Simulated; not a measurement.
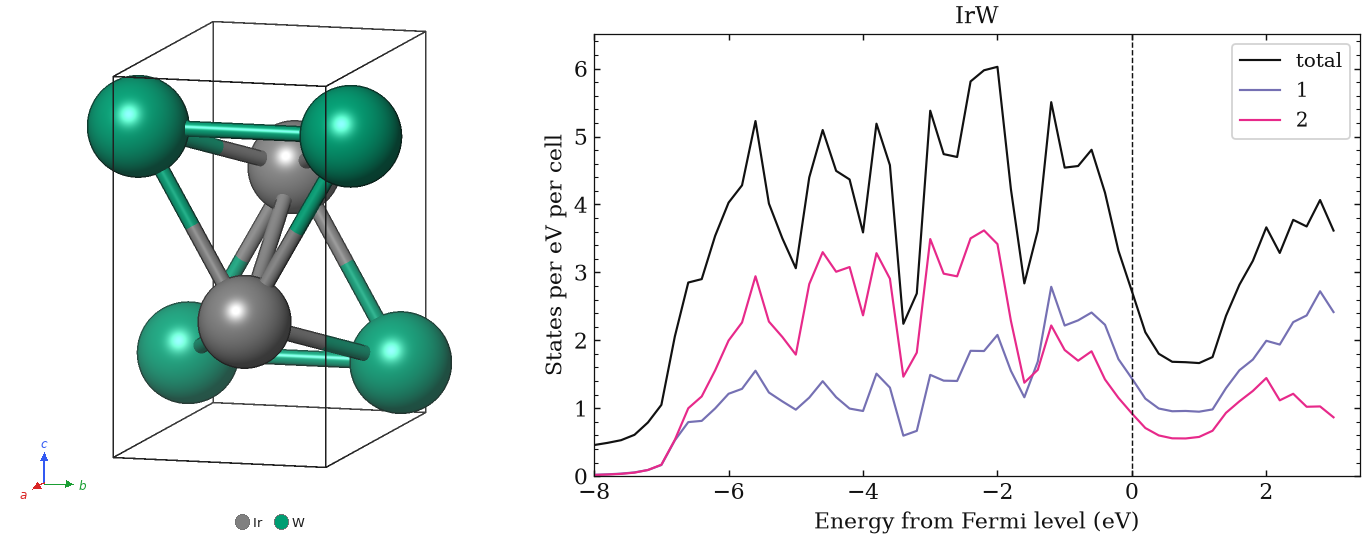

Density of states, beside the structure. Energies are counted from the Fermi level. The partial curves are projected on Löwdin-orthogonalised atomic shells.

System: IrW, space group Pmma (No. 51), 4 atoms in the cell.

DFT, PBE, PAW with the program's default frozen-core files, scalar-relativistic, no spin polarisation, 8×12×7 k mesh, 420 eV cutoff.

The numbered curves are projections. Which is which? The candidates: Ir 5d, W 5d.

1 is W 5d; 2 is Ir 5d.

Metal or insulator, and how many states lie at the Fermi level?

It is a metal. The density of states at the Fermi level is about 2.7 per eV and cell (mean within 0.25 eV), or 0.68 per atom.

The atoms aren't at rest in this cell (largest force 0.8 eV/Å), so the relaxed material can differ. The cell is at 8 GPa in this functional. Spin-orbit coupling is left out, which matters for Ir and W.

Time and hardware: the run behind this (4 atoms in its input) took 58 s of wall time on one thread of Arm Neoverse V2, with a peak memory of 0.56 GiB. The host was shared, and the program was a development build.
